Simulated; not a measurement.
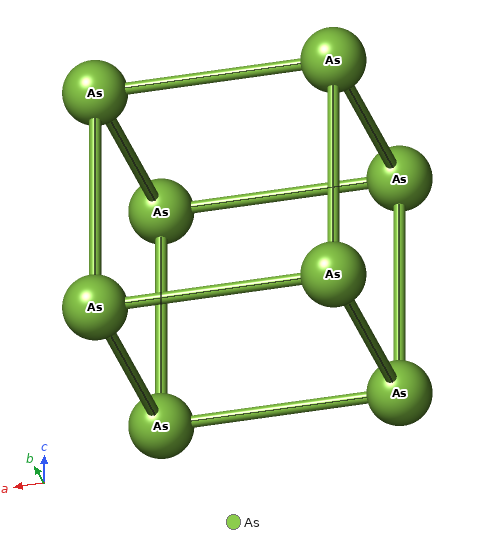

Ball-and-stick representation of a periodic structure, projected from a general direction. The outline marks the conventional unit cell.

As, space group Pm-3m (No. 221), a = 2.62 Å, b = 2.62 Å, c = 2.62 Å, α = 90.00°, β = 90.00°, γ = 90.00°.

Calculation details: DFT r2SCAN, scalar-relativistic, plane waves, PAW; wavefunction cutoff 500 eV, 18×18×18 k-mesh, Gaussian smearing of 0.15 eV, no spin polarisation.

Question: How large a gap does the method give, if there is one?

Answer: No gap: in this calculation bands cross the Fermi level.

Question: What is the pressure at this volume?

Answer: The computed pressure is 10.3 GPa (compressed: it would expand).

Starting structure: a structure listed in the Materials Project. The cell was then strained or its atoms displaced on purpose. A calculation with the program used it as input.

At this level of theory the cell isn't at rest (compressed, at 10 GPa), so its distances can differ from those at equilibrium, the more so the softer the solid.

Time and hardware: the r2SCAN single point behind this took 11 s of wall time on one thread (processor not recorded). The program was a development build.
